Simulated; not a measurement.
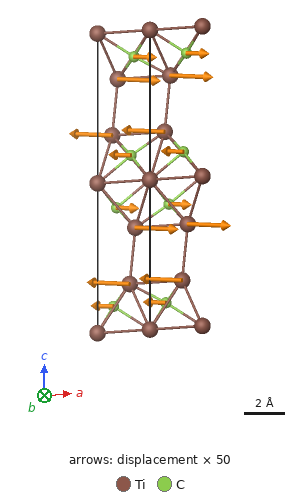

A relaxation of solid Ti₃C₂ (set up in C2/c). The starting structure is drawn; orange arrows show the displacements, 50 times their true length.

The picture is a ball-and-stick view of the cell of the calculation, repeated 2 × 1 × 1 with one cell outlined, seen along the b axis.

Case: shear of c along a, cell held, atoms relaxed: +8.0 %.

Theory: DFT PBEsol, scalar-relativistic, plane waves, PAW. Settings: plane-wave cutoff 420 eV; k-point mesh 12 × 12 × 4; occupations gaussian; smearing width 0.1 eV; no spin polarisation; atoms relaxed in a fixed cell; force threshold 0.008 eV/Å; at most 40 steps.

### What did the optimiser do to the structure, and how much energy did it gain?

The energy falls by 2.5 meV per atom in 3 accepted moves (4 points after the start). The largest force component goes from 0.26 to 0.00098 eV/Å. 1 step only repeated the SCF at the same geometry. The largest moves, 0.050 Å, are those of Ti atoms. By element the largest moves are Ti 0.050 Å, C 0.027 Å. The cell doesn't change. Among the contacts that change: Ti–Ti 2.920 → 2.949 Å, Ti–Ti 2.944 → 2.922 Å, C–Ti 2.166 → 2.186 Å, C–Ti 2.046 → 2.065 Å. The space group stays C2/c (No. 15). Cost: 2.2 min on 2 threads of AMD EPYC 7R43 64-Core Processor (Zen 3) (shared host), peak memory 1 GiB.
